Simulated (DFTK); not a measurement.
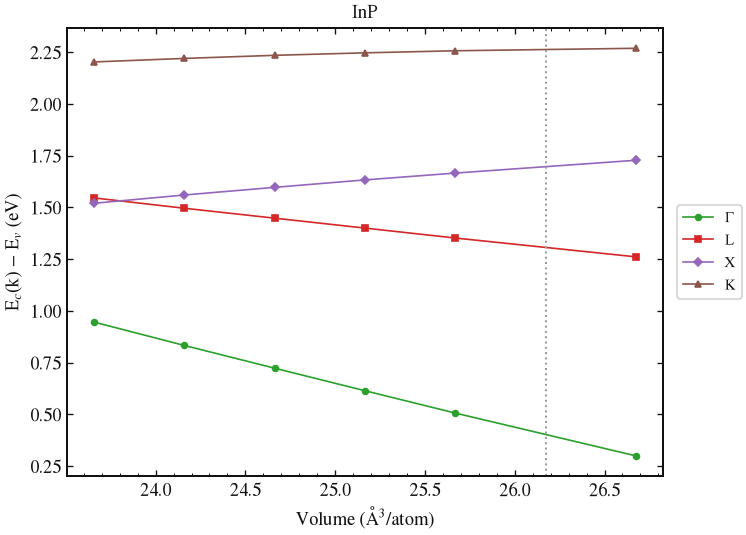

Lowest conduction level at each named k point, counted from the valence-band top at Γ. One run is left out (dotted line).

System: zincblende InP, space group F-43m, 2 atoms in the primitive cell. The cell is scaled uniformly. DFTK 0.8.2; PBEsol, dojo.nc.sr.pbesol.v0_4_1.standard.upf (PBEsol), no spin polarisation, no spin-orbit coupling, 8×8×8 k mesh, 952 eV cutoff, Fermi-Dirac smearing of 0.05 eV.

| volume | Γ (eV) | L (eV) | X (eV) | K (eV) | pressure (GPa) |
| --- | --- | --- | --- | --- | --- |
| 23.66 Å³/atom | 0.95 | 1.55 | 1.52 | 2.20 | 5.7 |
| 24.16 Å³/atom | 0.83 | 1.50 | 1.56 | 2.22 | 3.8 |
| 24.66 Å³/atom | 0.72 | 1.45 | 1.60 | 2.23 | 2.2 |
| 25.17 Å³/atom | 0.61 | 1.40 | 1.63 | 2.25 | 0.7 |
| 25.67 Å³/atom | 0.51 | 1.35 | 1.67 | 2.26 | −0.6 |
| 26.68 Å³/atom | 0.30 | 1.26 | 1.73 | 2.27 | −2.9 |

### Fill in the row for 26.17 Å³/atom.

Fits through the other points against the logarithm of the volume give 0.40 eV at Γ, 1.31 eV at L, 1.70 eV at X and 2.26 eV at K (straight lines). The run itself gives 0.40, 1.31, 1.70 and 2.26 eV, within 0.01 eV of the estimates.

### Which of these conduction levels is lowest, and does that change?

The lowest is the one at Γ, over the whole range, so among these points the gap stays direct.

### What are the deformation potentials dE/d ln V?

Straight lines against ln V have slopes of −5.4 eV at Γ, −2.4 eV at L, +1.7 eV at X and +0.5 eV at K.

Spin-orbit coupling is left out, which matters for In. LDA, GGA and most meta-GGA functionals understate gaps.

Cost: 7 timed runs behind this (PBEsol single point; inputs of 2 atoms) took 62 to 65 s of wall time each (median 63 s), on one thread of Intel Xeon 6975P-C (Granite Rapids). Launch command: `julia --threads=1 run.jl`. The hosts were shared, so the times are rough.
